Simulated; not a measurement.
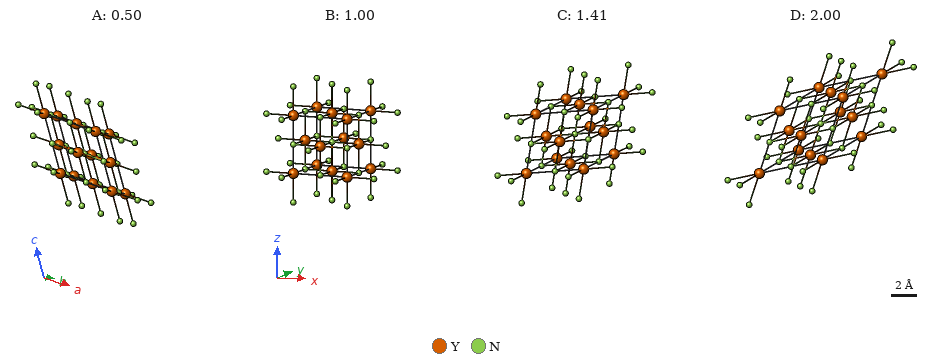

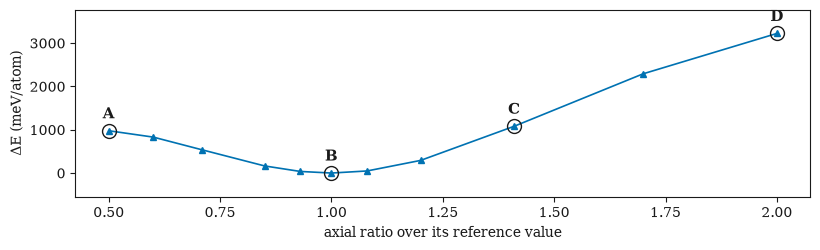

Energy scan for a crystal of YN (Fm-3m), in which the ratio of the cell's length along [111] to its lengths across, counted as 1 for the reference, is changed at fixed volume (a trigonal path), with the atoms kept at their fractional coordinates. x, y and z are the Cartesian axes of the input. The lettered frames are marked on the plot. A ball-and-stick model of the conventional cell (4 times the calculation's cell), seen slightly off an axis. Lengths and directions refer to the drawn axes.

Computed with an electronic-structure code, DFT PBEsol, scalar-relativistic, plane waves, PAW. Settings: plane-wave cutoff 420 eV; k-point mesh 14 × 14 × 14; occupations gaussian; smearing width 0.03 eV; no spin polarisation. Energies (free energies at the smearing named) are counted from the cell as listed in its source, which wasn't relaxed.

Question: What does the scan show?

Answer: Of the computed points the lowest is at the relative ratio 1.00, 0 meV/atom. At the ends of the scan the energy is 977 meV/atom (0.50) and 3223 meV/atom (2.00). The unrelaxed reference is under a pressure of −2.1 GPa. The distortion takes the space group from Fm-3m to R-3m, except for Pm-3m at 0.50. At the relative ratio 2.00 the cell of the drawing goes a 4.877 → 5.474 Å, b 4.877 → 5.474 Å, c 4.877 → 5.474 Å, α 90.0° → 60.0°, β 90.0° → 60.0°, γ 90.0° → 60.0°.

Time and hardware: 11 of the runs behind this (PBEsol single point; inputs of 2 atoms) needed 2.1 to 7.3 s of wall time each (median 5.2 s), on one thread of Arm Neoverse V1. Launch command: `dft run input.yaml --threads 1 --pin off --max-ram 2560MiB --backend cpu --events-out ev --progress --plain --runs-dir out`. The hosts were shared, and the program was a development build.
